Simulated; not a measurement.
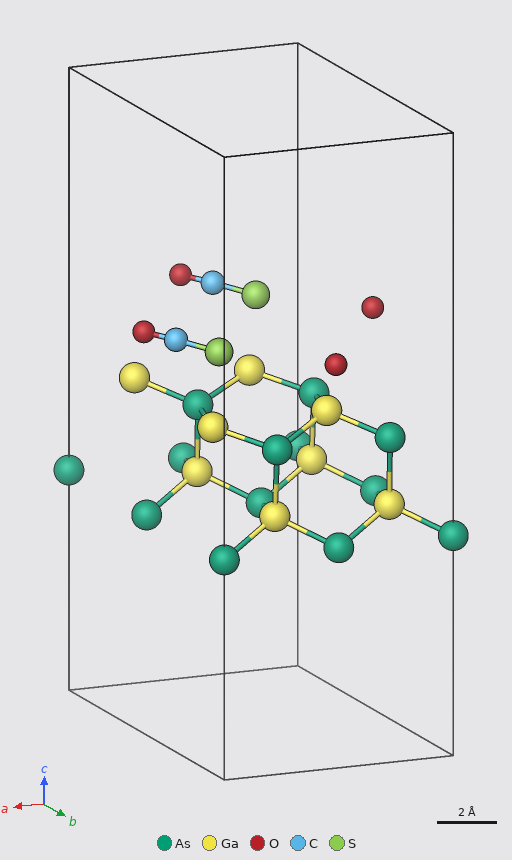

Ball-and-stick representation of a periodic structure, projected from a general direction. The simulation cell is drawn as a box. Cell: a = 8.027 Å, b = 8.027 Å, c = 24.945 Å, α = 90.00°, β = 90.00°, γ = 120.00°.

What can be read from this drawing?

Its composition is Ga4As4CSO. The cell has 22 atoms, namely 8 Ga, 8 As, 2 C, 2 S, 2 O. About every O there is one C at about 1.2 Å. The C atoms are each bonded to one O and one S in a nearly linear arrangement (about 1.2 Å to O, 1.6 Å to S). The coordination shell of S holds one C at about 1.6 Å. By contacts within bonding range, the coordination numbers are Ga 3 to 4 (mean 3.5) and As 3 to 4 (mean 3.5).

Source of the structure: a structure based on an entry of the Crystallography Open Database, from which, or from its relaxed cell, a slab was cut and an adsorbate added. Earlier steps of the study, as a rule a relaxation of our own, may have changed the cell and positions, so they can lie some per cent off the listed ones. A calculation with the program used it as input.

Cost: the PBE+D3(BJ) single point behind this (22 atoms in its input) took 12 s of wall time on 4 threads of Intel Xeon Platinum 8488C (Sapphire Rapids), with a peak memory of 3.4 GiB. The host was shared with other jobs. The program was a development build.
